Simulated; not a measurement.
# WS2: geometry relaxation (part 2 of 2)

The same run, continued: WS2 (P6₃/mmc, 6 atoms in the cell); DFT, PBEsol, plane waves, PAW, no spin polarisation; cutoff 420 eV, 9×9×2 k-mesh, Fermi–Dirac smearing of 0.03 eV. The structure derives from a Materials Project entry.

Output, continued:
```
  k-point 0: bands = ["-63.2560", "-63.2560", "-27.5705", "-27.5704", "-27.3728", "-27.3728", "-27.3727", "-27.3727", "-4.3944", "-4.2386", "-2.7793", "-2.4723", "3.6576", "4.4724", "7.5016", "7.7294", "7.7294", "7.7376", "7.7376", "9.0006", "9.0006", "9.0331", "9.0331", "9.4696", "9.9870", "11.1128", "13.5650", "13.5650", "13.5717", "13.5717", "13.6792", "13.6792"]
  k-point 1: bands = ["-63.2560", "-63.2560", "-27.5705", "-27.5705", "-27.3728", "-27.3728", "-27.3728", "-27.3728", "-4.3223", "-4.3223", "-2.6221", "-2.6221", "4.0198", "4.0198", "7.7335", "7.7335", "7.7335", "7.7335", "8.3011", "8.3011", "9.0168", "9.0168", "9.0168", "9.0168", "10.7839", "10.7839", "13.5636", "13.5636", "13.5636", "13.5636", "13.7455", "13.7455"]
  k-point 2: bands = ["-63.2537", "-63.2537", "-27.5622", "-27.5621", "-27.4185", "-27.4185", "-27.3833", "-27.3833", "-4.1814", "-4.0256", "-2.6923", "-2.4020", "3.9086", "4.7218", "7.1820", "7.2040", "7.2239", "7.9347", "7.9498", "8.2044", "8.6785", "8.7165", "9.0294", "9.7751", "10.0000", "10.7789", "13.1910", "13.3976", "13.4818", "13.5052", "13.5053", "13.6315"]
  k-point 23: bands = ["-63.2335", "-63.2335", "-27.6572", "-27.6572", "-27.6193", "-27.6193", "-27.4900", "-27.4900", "-1.7057", "-1.7057", "-1.6432", "-1.6432", "4.6508", "4.6508", "5.0930", "5.0930", "5.9800", "5.9800", "6.5574", "6.5574", "7.3670", "7.3670", "8.1502", "8.1502", "10.5705", "10.5705", "12.5236", "12.5236", "13.7997", "13.7997", "14.6943", "14.6943"]
--- Relaxed structure (5 steps of the walk, 4 accepted, 1 SCFs on fresh bases) ---
  F+E_penalty+E_count = -24058.15953436 eV   max|allowed force component| = 3.072e-3 eV/Å   (the final SCF, on the basis selected at the relaxed cell)
  cell:  # Å, volume = 108.8967 Å³
    - [3.146073051705709, 0.0, 0.0]
    - [-1.5730365258528545, 2.724579184938778, 0.0]
    - [0.0, 0.0, 12.70417680118747]
  atoms:
    - { symbol: W, position: [0.3333333333333333, 0.6666666666666666, 0.25] }
    - { symbol: W, position: [0.6666666666666666, 0.3333333333333333, 0.75] }
    - { symbol: S, position: [0.3333333333333333, 0.6666666666666666, 0.626593028333356] }
    - { symbol: S, position: [0.6666666666666666, 0.3333333333333333, 0.12659302833335587] }
    - { symbol: S, position: [0.3333333333333333, 0.6666666666666666, 0.873406971666644] }
    - { symbol: S, position: [0.6666666666666666, 0.3333333333333333, 0.37340697166664416] }
```

File rho_z.tsv:
```
# z_ang	rho[e/angstrom^3]
# format = dft-planar-average/11
# lattice	3.146073052	0.000000000	0.000000000
# lattice	-1.573036526	2.724579185	0.000000000
# lattice	0.000000000	0.000000000	12.704176801
# sites	6
# site	74	-0.000000000	1.816386123	3.176044200
# site	74	1.573036526	0.908193062	9.528132601
# site	16	0.000000000	1.816386123	7.960348614
# site	16	1.573036526	0.908193062	1.608260214
# site	16	0.000000000	1.816386123	11.095916587
# site	16	1.573036526	0.908193062	4.743828187
0.000000	3.730834e-2
0.141158	4.099451e-2
0.282315	5.274261e-2
0.423473	7.443873e-2
0.564630	1.090488e-1
0.705788	1.594238e-1
0.846945	2.250259e-1
0.988103	2.974004e-1
1.129260	3.612211e-1
1.270418	4.037016e-1
1.411575	4.262069e-1
1.552733	4.433377e-1
1.693890	4.677719e-1
1.835048	4.966835e-1
1.976205	5.163649e-1
2.117363	5.197835e-1
2.258520	5.234961e-1
2.399678	5.677743e-1
2.540835	6.857585e-1
2.681993	8.683013e-1
2.823150	1.056859e0
2.964308	1.186971e0
3.105465	1.242165e0
3.246623	1.242165e0
3.387780	1.186971e0
3.528938	1.056859e0
3.670096	8.683013e-1
3.811253	6.857585e-1
3.952411	5.677743e-1
4.093568	5.234961e-1
4.234726	5.197835e-1
4.375883	5.163649e-1
4.517041	4.966835e-1
4.658198	4.677719e-1
4.799356	4.433377e-1
4.940513	4.262069e-1
5.081671	4.037016e-1
5.222828	3.612211e-1
5.363986	2.974004e-1
5.505143	2.250259e-1
5.646301	1.594238e-1
5.787458	1.090488e-1
5.928616	7.443873e-2
6.069773	5.274261e-2
6.210931	4.099451e-2
6.352088	3.730834e-2
6.493246	4.099451e-2
6.634403	5.274261e-2
6.775561	7.443873e-2
6.916718	1.090488e-1
7.057876	1.594238e-1
7.199034	2.250259e-1
7.340191	2.974004e-1
7.481349	3.612211e-1
7.622506	4.037016e-1
7.763664	4.262069e-1
7.904821	4.433377e-1
8.045979	4.677719e-1
8.187136	4.966835e-1
8.328294	5.163649e-1
8.469451	5.197835e-1
8.610609	5.234961e-1
8.751766	5.677743e-1
8.892924	6.857585e-1
9.034081	8.683013e-1
9.175239	1.056859e0
9.316396	1.186971e0
9.457554	1.242165e0
9.598711	1.242165e0
9.739869	1.186971e0
9.881026	1.056859e0
10.022184	8.683013e-1
10.163341	6.857585e-1
10.304499	5.677743e-1
10.445656	5.234961e-1
10.586814	5.197835e-1
10.727972	5.163649e-1
10.869129	4.966835e-1
11.010287	4.677719e-1
11.151444	4.433377e-1
11.292602	4.262069e-1
11.433759	4.037016e-1
11.574917	3.612211e-1
11.716074	2.974004e-1
11.857232	2.250259e-1
11.998389	1.594238e-1
12.139547	1.090488e-1
12.280704	7.443873e-2
12.421862	5.274261e-2
12.563019	4.099451e-2
```

File v_z.tsv:
```
# z_ang	v_es[eV]	v_tot[eV]
# format = dft-planar-average/11
# xc	pbesol
# density_cutoff_ev	1680
# datasets	W=:simpson_from_first_knot:soft:shift=-887417	S=:simpson_from_first_knot:soft:shift=-322627
# lattice	3.146073052	0.000000000	0.000000000
# lattice	-1.573036526	2.724579185	0.000000000
# lattice	0.000000000	0.000000000	12.704176801
# sites	6
# site	74	-0.000000000	1.816386123	3.176044200
# site	74	1.573036526	0.908193062	9.528132601
# site	16	0.000000000	1.816386123	7.960348614
# site	16	1.573036526	0.908193062	1.608260214
# site	16	0.000000000	1.816386123	11.095916587
# site	16	1.573036526	0.908193062	4.743828187
0.000000	1.578121e1	1.040921e1
0.141158	1.571420e1	1.020465e1
0.282315	1.549431e1	9.599423e0
0.423473	1.508385e1	8.635786e0
0.564630	1.439785e1	7.213865e0
0.705788	1.329592e1	5.225591e0
0.846945	1.147986e1	2.492346e0
0.988103	8.961057e0	-8.960890e-1
1.129260	6.370846e0	-4.287698e0
1.270418	4.410385e0	-7.039452e0
1.411575	3.232668e0	-8.941576e0
1.552733	2.608554e0	-1.008594e1
1.693890	2.326229e0	-1.060130e1
1.835048	2.321567e0	-1.057179e1
1.976205	2.654212e0	-1.005457e1
2.117363	3.348752e0	-9.216732e0
2.258520	3.829421e0	-8.752852e0
2.399678	3.167511e0	-9.614157e0
2.540835	1.155204e0	-1.204965e1
2.681993	-1.541590e0	-1.535338e1
2.823150	-4.132999e0	-1.858209e1
2.964308	-6.118245e0	-2.107110e1
3.105465	-7.183861e0	-2.240892e1
3.246623	-7.183861e0	-2.240892e1
3.387780	-6.118245e0	-2.107110e1
3.528938	-4.132999e0	-1.858209e1
3.670096	-1.541590e0	-1.535338e1
3.811253	1.155204e0	-1.204965e1
3.952411	3.167511e0	-9.614157e0
4.093568	3.829421e0	-8.752852e0
4.234726	3.348752e0	-9.216732e0
4.375883	2.654212e0	-1.005457e1
4.517041	2.321567e0	-1.057179e1
4.658198	2.326229e0	-1.060130e1
4.799356	2.608554e0	-1.008594e1
4.940513	3.232668e0	-8.941576e0
5.081671	4.410385e0	-7.039452e0
5.222828	6.370846e0	-4.287698e0
5.363986	8.961057e0	-8.960890e-1
5.505143	1.147986e1	2.492346e0
5.646301	1.329592e1	5.225591e0
5.787458	1.439785e1	7.213865e0
5.928616	1.508385e1	8.635786e0
6.069773	1.549431e1	9.599423e0
6.210931	1.571420e1	1.020465e1
6.352088	1.578121e1	1.040921e1
6.493246	1.571420e1	1.020465e1
6.634403	1.549431e1	9.599423e0
6.775561	1.508385e1	8.635786e0
6.916718	1.439785e1	7.213865e0
7.057876	1.329592e1	5.225591e0
7.199034	1.147986e1	2.492346e0
7.340191	8.961057e0	-8.960890e-1
7.481349	6.370846e0	-4.287698e0
7.622506	4.410385e0	-7.039452e0
7.763664	3.232668e0	-8.941576e0
7.904821	2.608554e0	-1.008594e1
8.045979	2.326229e0	-1.060130e1
8.187136	2.321567e0	-1.057179e1
8.328294	2.654212e0	-1.005457e1
8.469451	3.348752e0	-9.216732e0
8.610609	3.829421e0	-8.752852e0
8.751766	3.167511e0	-9.614157e0
8.892924	1.155204e0	-1.204965e1
9.034081	-1.541590e0	-1.535338e1
9.175239	-4.132999e0	-1.858209e1
9.316396	-6.118245e0	-2.107110e1
9.457554	-7.183861e0	-2.240892e1
9.598711	-7.183861e0	-2.240892e1
9.739869	-6.118245e0	-2.107110e1
9.881026	-4.132999e0	-1.858209e1
10.022184	-1.541590e0	-1.535338e1
10.163341	1.155204e0	-1.204965e1
10.304499	3.167511e0	-9.614157e0
10.445656	3.829421e0	-8.752852e0
10.586814	3.348752e0	-9.216732e0
10.727972	2.654212e0	-1.005457e1
10.869129	2.321567e0	-1.057179e1
11.010287	2.326229e0	-1.060130e1
11.151444	2.608554e0	-1.008594e1
11.292602	3.232668e0	-8.941576e0
11.433759	4.410385e0	-7.039452e0
11.574917	6.370846e0	-4.287698e0
11.716074	8.961057e0	-8.960890e-1
11.857232	1.147986e1	2.492346e0
11.998389	1.329592e1	5.225591e0
12.139547	1.439785e1	7.213865e0
12.280704	1.508385e1	8.635786e0
12.421862	1.549431e1	9.599423e0
12.563019	1.571420e1	1.020465e1
```

Trajectory as extended XYZ (Å, eV, eV/Å), 6 frames, from step=1 to step=6:
```
6
Lattice="3.1842 0.0000 0.0000 -1.5921 2.7576 0.0000 0.0000 0.0000 12.9783" Properties=species:S:1:pos:R:3:forces:R:3 step=1 energy=-24058.12624 pressure_GPa=-2.92
W     0.0000    1.8384    3.2446    0.0000   0.0000   0.0000
W     1.5921    0.9192    9.7337    0.0000   0.0000   0.0000
S     0.0000    1.8384    8.1738    0.0000   0.0000   0.1115
S     1.5921    0.9192    1.6846    0.0000   0.0000   0.1115
S     0.0000    1.8384   11.2936    0.0000   0.0000  -0.1115
S     1.5921    0.9192    4.8045    0.0000   0.0000  -0.1115
6
Lattice="3.0827 0.0000 0.0000 -1.5414 2.6697 0.0000 0.0000 0.0000 12.8692" Properties=species:S:1:pos:R:3:forces:R:3 step=2 energy=-24058.07020 pressure_GPa=2.78 accepted=F
W     0.0000    1.7798    3.2173    0.0000   0.0000   0.0000
W     1.5414    0.8899    9.6519    0.0000   0.0000   0.0000
S     0.0000    1.7798    8.0480    0.0000   0.0000   0.2515
S     1.5414    0.8899    1.6134    0.0000   0.0000   0.2515
S     0.0000    1.7798   11.2558    0.0000   0.0000  -0.2515
S     1.5414    0.8899    4.8212    0.0000   0.0000  -0.2515
6
Lattice="3.1482 0.0000 0.0000 -1.5741 2.7264 0.0000 0.0000 0.0000 12.8535" Properties=species:S:1:pos:R:3:forces:R:3 step=3 energy=-24058.15862 pressure_GPa=-0.57
W     0.0000    1.8176    3.2134    0.0000   0.0000   0.0000
W     1.5741    0.9088    9.6401    0.0000   0.0000   0.0000
S     0.0000    1.8176    8.0696    0.0000   0.0000   0.0683
S     1.5741    0.9088    1.6429    0.0000   0.0000   0.0683
S     0.0000    1.8176   11.2106    0.0000   0.0000  -0.0683
S     1.5741    0.9088    4.7839    0.0000   0.0000  -0.0683
6
Lattice="3.1449 0.0000 0.0000 -1.5724 2.7235 0.0000 0.0000 0.0000 12.7792" Properties=species:S:1:pos:R:3:forces:R:3 step=4 energy=-24058.15988 pressure_GPa=-0.06
W     0.0000    1.8157    3.1948    0.0000   0.0000   0.0000
W     1.5724    0.9078    9.5844    0.0000   0.0000   0.0000
S     0.0000    1.8157    8.0154    0.0000   0.0000   0.0169
S     1.5724    0.9078    1.6258    0.0000   0.0000   0.0169
S     0.0000    1.8157   11.1535    0.0000   0.0000  -0.0169
S     1.5724    0.9078    4.7639    0.0000   0.0000  -0.0169
6
Lattice="3.1461 0.0000 0.0000 -1.5730 2.7246 0.0000 0.0000 0.0000 12.7042" Properties=species:S:1:pos:R:3:forces:R:3 step=5 energy=-24058.16024 pressure_GPa=-0.02
W     0.0000    1.8164    3.1760    0.0000   0.0000   0.0000
W     1.5730    0.9082    9.5281    0.0000   0.0000   0.0000
S     0.0000    1.8164    7.9603    0.0000   0.0000   0.0032
S     1.5730    0.9082    1.6083    0.0000   0.0000   0.0032
S     0.0000    1.8164   11.0959    0.0000   0.0000  -0.0032
S     1.5730    0.9082    4.7438    0.0000   0.0000  -0.0032
6
Lattice="3.1461 0.0000 0.0000 -1.5730 2.7246 0.0000 0.0000 0.0000 12.7042" Properties=species:S:1:pos:R:3:forces:R:3 step=6 energy=-24058.15953 pressure_GPa=-0.02
W     0.0000    1.8164    3.1760    0.0000   0.0000   0.0000
W     1.5730    0.9082    9.5281    0.0000   0.0000   0.0000
S     0.0000    1.8164    7.9603    0.0000   0.0000   0.0031
S     1.5730    0.9082    1.6083    0.0000   0.0000   0.0031
S     0.0000    1.8164   11.0959    0.0000   0.0000  -0.0031
S     1.5730    0.9082    4.7438    0.0000   0.0000  -0.0031
```

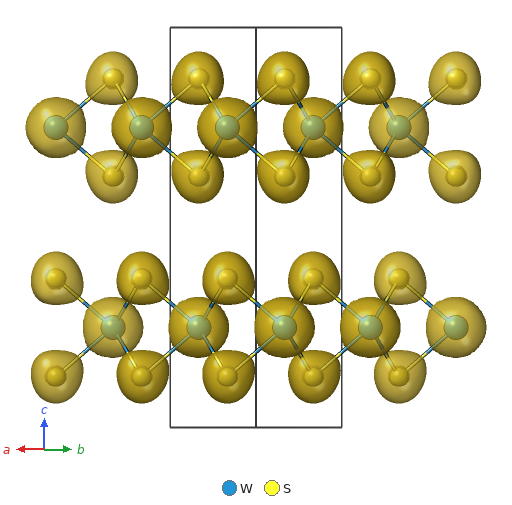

*Isosurface of the valence pseudo-density at 0.8 e/Å³ (yellow), seen along [110]. Sticks mark near contacts. The outline is the cell set on symmetry axes.*

At this value the density breaks into separate islands; it holds about 55 % of the electrons treated as valence (semicore included). It is pinched off along the W–S (2.40 Å) contacts. On the grid the lowest density along these lines, outside the cores, is 0.64 e/Å³ (W–S, 2.40 Å). The plotted fields are those of the smooth pseudo-waves, so they aren't physical inside the PAW spheres.

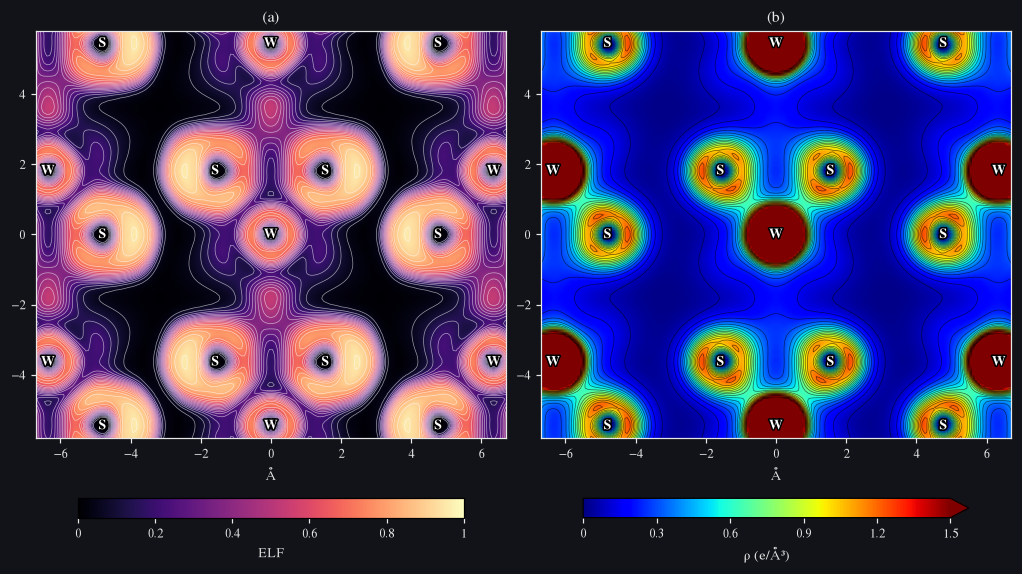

*(a) ELF; (b) valence electron density on the (110) plane of the conventional cell.*

The section cuts through W and S sites. W–S (2.40 Å): ρ is about 0.64 e/Å³ halfway; the ELF is about 0.50 at the midpoint. Away from the nuclei the density in this plane falls to 0.01 e/Å³ at its lowest. The ELF has a maximum of about 0.55 in the space between the atoms. The strong features right at W lie inside the PAW spheres (semicore, d or f shells) and say nothing about bonding.

The run was set up as follows.

The input:
```yaml
crystal:
  lattice:
    - [3.1842228922, 0.0, 0.0]
    - [-1.5921114461, 2.757617916, 0.0]
    - [0.0, 0.0, 12.97828236]
  atoms:
    - { symbol: W, position: [0.33333333, 0.66666667, 0.25] }
    - { symbol: W, position: [0.66666667, 0.33333333, 0.75] }
    - { symbol: S, position: [0.33333333, 0.66666667, 0.62980494] }
    - { symbol: S, position: [0.66666667, 0.33333333, 0.12980494] }
    - { symbol: S, position: [0.33333333, 0.66666667, 0.87019506] }
    - { symbol: S, position: [0.66666667, 0.33333333, 0.37019506] }
kpoints:
  mp_grid: { grid: [9, 9, 2] }
hamiltonian:
  xc: pbesol
scf:
  occupations: { method: fermi_dirac, width: 0.03 }
relax:
  f_tol: 0.01
  cell: {}
  max_steps: 120
output:
  write_density: true
  write_potential: true
  elf: true
  volumetric_format: npy
```

Launched with:
```bash
dft run input.yaml --threads 2 --pin off --max-ram 2211MiB --backend cpu --events-out ev --progress --plain --runs-dir out
```

Key numbers:

| quantity | value |
| --- | --- |
| outcome | converged |
| space group (tolerance 0.01 Å) | P6₃/mmc (194) |
| electrons treated | 52 |
| free energy | −24058.1595 eV |
| Fermi energy | 11.679 eV |
| gap on the k-point mesh | 1.21 eV |
| pressure | −0.02 GPa |
| final volume | 108.90 Å³ |
| largest force (length of the vector) at the end | 0.003 eV/Å |
| final cell | a = 3.146 Å, b = 3.146 Å, c = 12.704 Å, α = 90.00°, β = 90.00°, γ = 120.00° |
| hardware | 2 threads of Arm Neoverse V2, 128 GiB of memory available, shared host |
| wall time | 17 s (CPU time 31 s) |
| peak memory | 0.42 GiB |

Notes:

Spin–orbit coupling is left out, which matters for W.
